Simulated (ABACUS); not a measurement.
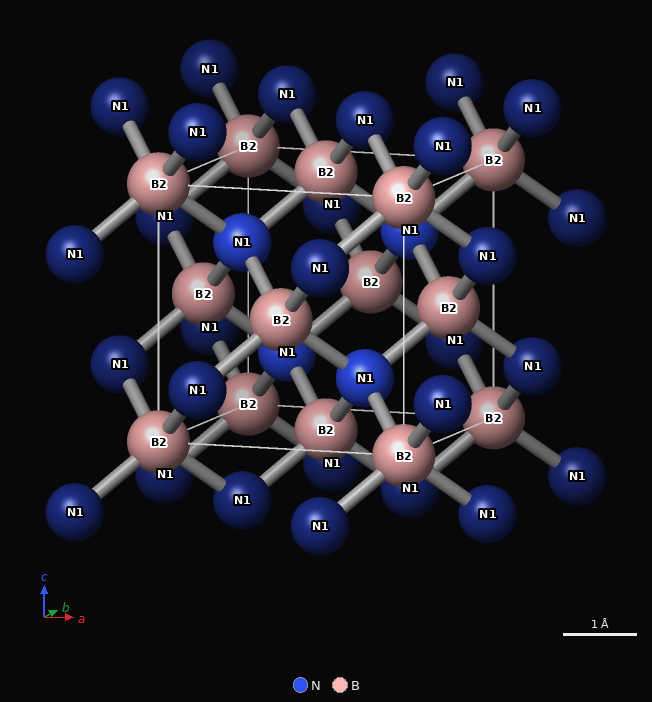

Fig. 1: The input geometry (ball-and-stick view of the cell 4 times as large as that of the calculation, set on its symmetry axes, seen slightly off an axis; neighbours outside the cell are drawn fainter; atoms are numbered from 1 in the order of the input).

# Electronic-structure run of BN (part 1 of 2)

The run: band-structure run of BN (F-43m, 2 atoms in the cell). Method and program: Kohn-Sham DFT of a periodic cell, SOGGA, PseudoDojo NC SR 0.5 PBE standard, no spin polarisation (ABACUS 3.10.1).

The structure derives from a Materials Project entry.

### Input file
```
INPUT_PARAMETERS
suffix              BN
calculation         scf
basis_type          pw
pseudo_dir          ./
symmetry            1
dft_functional      GGA_X_SOGGA+GGA_C_PBE
ecutwfc             84
pseudo_rcut         10
nspin               1
nbands              14
ks_solver           dav
smearing_method     fd
smearing_sigma      0.00367493
scf_thr             1e-08
scf_nmax            100
mixing_type         broyden
mixing_beta         0.7
cal_force           1
cal_stress          1
out_chg             1
out_pot             2
out_elf             1
```

### File STRU
```
ATOMIC_SPECIES
N 14.0070 N.upf
B 10.8100 B.upf

LATTICE_CONSTANT
1.8897261246

LATTICE_VECTORS
0.0000000000 1.8130010000 1.8130010000
1.8130010000 0.0000000000 1.8130010000
1.8130010000 1.8130010000 0.0000000000

ATOMIC_POSITIONS
Direct

N
0.0
1
0.2500000000 0.2500000000 0.2500000000 1 1 1

B
0.0
1
0.0000000000 0.0000000000 0.0000000000 1 1 1
```

### File KPT
```
K_POINTS
0
Gamma
10 10 10 0 0 0
```

Launched with:
```bash
OMP_NUM_THREADS=1 mpirun -np 4 abacus > log
```

### Log
```
ABACUS v3.10.1

               Atomic-orbital Based Ab-initio Computation at UStc

 ------------------------------------------------------------------------------------

 READING GENERAL INFORMATION
                           global_out_dir = OUT.BN/
                           global_in_card = INPUT
                               pseudo_dir = ./
                              orbital_dir =
                                    DSIZE = 4
                                    GSIZE = 1

 READING UNITCELL INFORMATION
                                    ntype = 2
                  lattice constant (Bohr) = 1.88973
              lattice constant (Angstrom) = 1

 READING ATOM TYPE 1
                               atom label = N
                      L=0, number of zeta = 1
                      L=1, number of zeta = 1
                      L=2, number of zeta = 1
             number of atom for this type = 1

 READING ATOM TYPE 2
                               atom label = B
                      L=0, number of zeta = 1
                      L=1, number of zeta = 1
                      L=2, number of zeta = 1
             number of atom for this type = 1

                        TOTAL ATOM NUMBER = 2
DIRECT COORDINATES
    atom                   x                   y                   z     mag                  vx                  vy                  vz
taud_N1            0.2500000000        0.2500000000        0.2500000000  0.0000        0.0000000000        0.0000000000        0.0000000000
taud_B1            0.0000000000        0.0000000000        0.0000000000  0.0000        0.0000000000        0.0000000000        0.0000000000

                          Volume (Bohr^3) = 80.4305
                             Volume (A^3) = 11.9186

 Lattice vectors: (Cartesian coordinate: in unit of a_0)
                   +0              +1.813              +1.813
               +1.813                  +0              +1.813
               +1.813              +1.813                  +0
 Reciprocal vectors: (Cartesian coordinate: in unit of 2 pi/a_0)
            -0.275786           +0.275786           +0.275786
            +0.275786           -0.275786           +0.275786
            +0.275786           +0.275786           -0.275786
 The esolver type has been set to : ksdft_pw

                PAO radial cut off (Bohr) = 10

 Read in pseudopotential file is N.upf
                     pseudopotential type = NC
          exchange-correlation functional = PBE
                 nonlocal core correction = 1
                        valence electrons = 5
                                     lmax = 1
                           number of zeta = 2
                     number of projectors = 4
                           L of projector = 0
                           L of projector = 0
                           L of projector = 1
                           L of projector = 1
 XC functional updated to : GGA_X_SOGGA+GGA_C_PBE
          exchange-correlation functional = GGA_X_SOGGA+GGA_C_PBE
                PAO radial cut off (Bohr) = 10

 Read in pseudopotential file is B.upf
                     pseudopotential type = NC
          exchange-correlation functional = PBE
                 nonlocal core correction = 1
                        valence electrons = 3
                                     lmax = 1
                           number of zeta = 2
                     number of projectors = 4
                           L of projector = 0
                           L of projector = 0
                           L of projector = 1
                           L of projector = 1
 XC functional updated to : GGA_X_SOGGA+GGA_C_PBE
          exchange-correlation functional = GGA_X_SOGGA+GGA_C_PBE
     initial pseudo atomic orbital number = 8

 SETUP THE ELECTRONS NUMBER
             electron number of element N = 5
       total electron number of element N = 5
             electron number of element B = 3
       total electron number of element B = 3
            AUTOSET number of electrons:  = 8
                           occupied bands = 4
                                   NBANDS = 14
                                   NLOCAL = 18

 SETUP THE PLANE WAVE BASIS
 energy cutoff for charge/potential (unit:Ry) = 336
            fft grid for charge/potential = [ 30, 30, 30 ]
                        fft grid division = [ 1, 1, 1 ]
        big fft grid for charge/potential = [ 30, 30, 30 ]
                                     nbxx = 7200
                                     nrxx = 7200

 SETUP PLANE WAVES FOR CHARGE/POTENTIAL
                    number of plane waves = 8363
                         number of sticks = 547

 PARALLEL PW FOR CHARGE/POTENTIAL
     PROC   COLUMNS(POT)             PW
        1            136           2090
        2            137           2091
        3            137           2091
        4            137           2091
 --------------- sum -------------------
        4            547           8363
                            number of |g| = 134
                                  max |g| = 30.1189
                                  min |g| = 0.228173

----------- Double Check Mixing Parameters Begin ------------
mixing_type: broyden
mixing_beta: 0.7
mixing_gg0: 1
mixing_gg0_min: 0.1
mixing_ndim: 8
----------- Double Check Mixing Parameters End ------------

 LATTICE VECTORS: (CARTESIAN COORDINATE: IN UNIT OF A0)
                   +0              +1.813              +1.813
               +1.813                  +0              +1.813
               +1.813              +1.813                  +0
                       right hand lattice = 1
                                   NORM_A = 2.56397
                                   NORM_B = 2.56397
                                   NORM_C = 2.56397
                           ALPHA (DEGREE) = 60
                           BETA  (DEGREE) = 60
                           GAMMA (DEGREE) = 60

 The lattice vectors have been changed (STRU_SIMPLE.cif)

(for optimal symmetric configuration:)
                             BRAVAIS TYPE = 3
                     BRAVAIS LATTICE NAME = 03. Cubic F (face-centered)
                                    ibrav = 3
                                    IBRAV = 3
                                  BRAVAIS = FACE CENTERED CUBIC
                       LATTICE CONSTANT A = 3.626
Original cell was already a primitive cell.
                        ROTATION MATRICES = 48
              PURE POINT GROUP OPERATIONS = 24
                   SPACE GROUP OPERATIONS = 24
                                       C2 = 3
                                       C3 = 8
                                       C4 = 0
                                       C6 = 0
                                       S1 = 6
                                       S3 = 0
                                       S4 = 6
                                       S6 = 0
                              POINT GROUP = T_d
                                       C2 = 3
                                       C3 = 8
                                       C4 = 0
                                       C6 = 0
                                       S1 = 6
                                       S3 = 0
                                       S4 = 6
                                       S6 = 0
               POINT GROUP IN SPACE GROUP = T_d

 SETUP K-POINTS
                                    nspin = 1
                   Input type of k points = Monkhorst-Pack(Gamma)
                                   nkstot = 1000
                       right hand lattice = 1
(for reciprocal lattice: )
                             BRAVAIS TYPE = 2
                     BRAVAIS LATTICE NAME = 02. Cubic I (body-centered)
                                    ibrav = 2
                       right hand lattice = 1
(for k-lattice: )
                             BRAVAIS TYPE = 2
                     BRAVAIS LATTICE NAME = 02. Cubic I (body-centered)
                                    ibrav = 2
                       right hand lattice = 1
                        ROTATION MATRICES = 48
                               nkstot_ibz = 47
K-POINTS REDUCTION ACCORDING TO SYMMETRY
     IBZ    DIRECT_X    DIRECT_Y    DIRECT_Z  WEIGHT  ibz2bz
       1  0.00000000  0.00000000  0.00000000  0.0010       0
       2  0.10000000  0.10000000  0.10000000  0.0080       1
       3  0.20000000  0.20000000  0.20000000  0.0080       2
       4  0.30000000  0.30000000  0.30000000  0.0080       3
       5  0.40000000  0.40000000  0.40000000  0.0080       4
       6  0.50000000  0.50000000  0.50000000  0.0040       5
       7  0.10000000  0.10000000  0.00000000  0.0060      11
       8  0.20000000  0.20000000  0.10000000  0.0240      12
       9  0.30000000  0.30000000  0.20000000  0.0240      13
      10  0.40000000  0.40000000  0.30000000  0.0240      14
      11  0.50000000  0.50000000  0.40000000  0.0240      15
      12  0.50000000  0.40000000  0.40000000  0.0240      16
      13  0.40000000  0.30000000  0.30000000  0.0240      17
      14  0.30000000  0.20000000  0.20000000  0.0240      18
      15  0.10000000  0.10000000  0.20000000  0.0120      19
      16  0.20000000  0.20000000  0.00000000  0.0060      22
      17  0.30000000  0.30000000  0.10000000  0.0240      23
      18  0.40000000  0.40000000  0.20000000  0.0240      24
      19  0.50000000  0.50000000  0.30000000  0.0240      25
      20 -0.40000000  0.40000000  0.40000000  0.0240      26
      21  0.50000000  0.30000000  0.30000000  0.0240      27
      22  0.40000000  0.20000000  0.20000000  0.0120      28
      23  0.30000000  0.30000000  0.00000000  0.0060      33
      24  0.40000000  0.40000000  0.10000000  0.0240      34
      25  0.50000000  0.50000000  0.20000000  0.0240      35
      26 -0.30000000  0.40000000  0.40000000  0.0240      36
      27 -0.40000000  0.30000000  0.30000000  0.0120      37
      28  0.40000000  0.40000000  0.00000000  0.0060      44
      29  0.50000000  0.50000000  0.10000000  0.0240      45
      30 -0.20000000  0.40000000  0.40000000  0.0120      46
[... 17 further k points ...]

                               nkstot now = 47
[... K-POINTS DIRECT COORDINATES: 47 rows ...]

           k-point number in this process = 47
       minimum distributed K point number = 47
[... stars of the k points ...]

[... K-POINTS CARTESIAN COORDINATES: 47 rows ...]

[... K-POINTS DIRECT COORDINATES: 47 rows ...]

 SETUP PLANE WAVES FOR WAVE FUNCTIONS
     energy cutoff for wavefunc (unit:Ry) = 84
              fft grid for wave functions = [ 30, 30, 30 ]
                    number of plane waves = 1471
                         number of sticks = 169

 PARALLEL PW FOR WAVE FUNCTIONS
     PROC   COLUMNS(POT)             PW
        1             43            367
        2             42            368
        3             42            368
        4             42            368
 --------------- sum -------------------
        4            169           1471

 SETUP NONLOCAL PSEUDOPOTENTIALS IN PLANE WAVE BASIS
 N non-local projectors:
 projector 1 L=0
 projector 2 L=0
 projector 3 L=1
 projector 4 L=1
 B non-local projectors:
 projector 1 L=0
 projector 2 L=0
 projector 3 L=1
 projector 4 L=1
      TOTAL NUMBER OF NONLOCAL PROJECTORS = 16

 Init Non-Local PseudoPotential table :
 Init Non-Local-Pseudopotential done.

                                     npwx = 274

 Make real space PAO into reciprocal space.
       max mesh points in Pseudopotential = 1001
     dq(describe PAO in reciprocal space) = 0.01
                                    max q = 1104

 number of pseudo atomic orbitals for N is 2
WARNING: norm of atomic wavefunction # 2 of atomic type N is 0.999999, renormalized

 number of pseudo atomic orbitals for B is 2
WARNING: norm of atomic wavefunction # 2 of atomic type B is 0.999877, renormalized

 -------------------------------------------
 SELF-CONSISTENT
```
